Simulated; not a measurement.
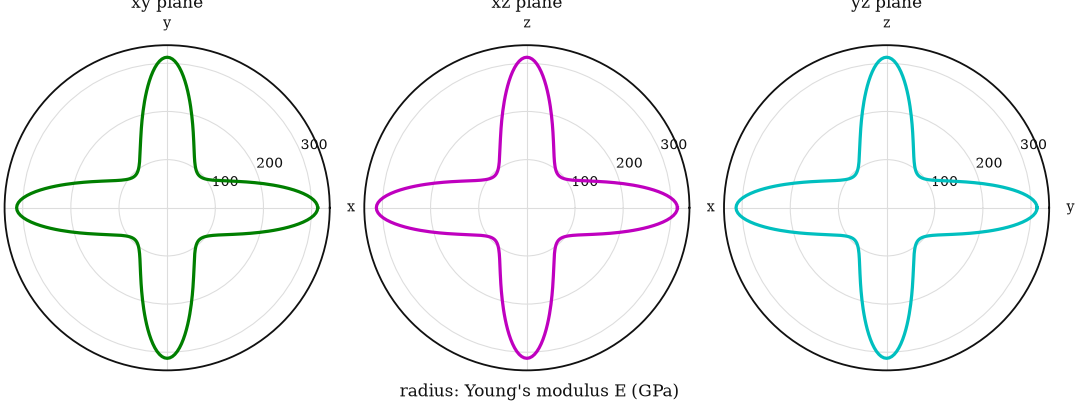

Plotted: Young's modulus as a function of direction in the xy, xz and yz planes.

Computed with an electronic-structure code: elastic stress-strain coefficients at zero temperature from small strains of the given cell, Voigt order xx yy zz yz xz xy, Cartesian axes of the cell vectors; plane waves with PAW datasets, Γ-centred k mesh. Level: r2SCAN, no spin polarisation.

For which of these solids was it computed?
A. ZrS, Fm-3m (No. 225), 17.9 Å³/atom, ions relaxed
B. AlCu₃, Fm-3m (No. 225), 12.1 Å³/atom, ions relaxed
C. Ta₂C, P-3m1 (No. 164), 13.8 Å³/atom, ions relaxed

Answer. A, ZrS: E along x, y, z: 313, 313, 313 GPa. The others give: Ta₂C, E along x, y, z: 394, 394, 464 GPa; AlCu₃, E along x, y, z: 21, 21, 21 GPa.

For AlCu₃, limits of the calculation: metal sensitive to the k mesh.

For Ta₂C, limits of the calculation: metal sensitive to the k mesh.

For ZrS, limits of the calculation: metal sensitive to the k mesh.

Timing: 3 timed runs behind this (r2SCAN elastic-constant; inputs of 2 to 4 atoms) took 86 s to 11 min of wall time each, on one thread of Intel Xeon 6975P-C (Granite Rapids). The hosts were shared, so the times are rough. The program was a development build.
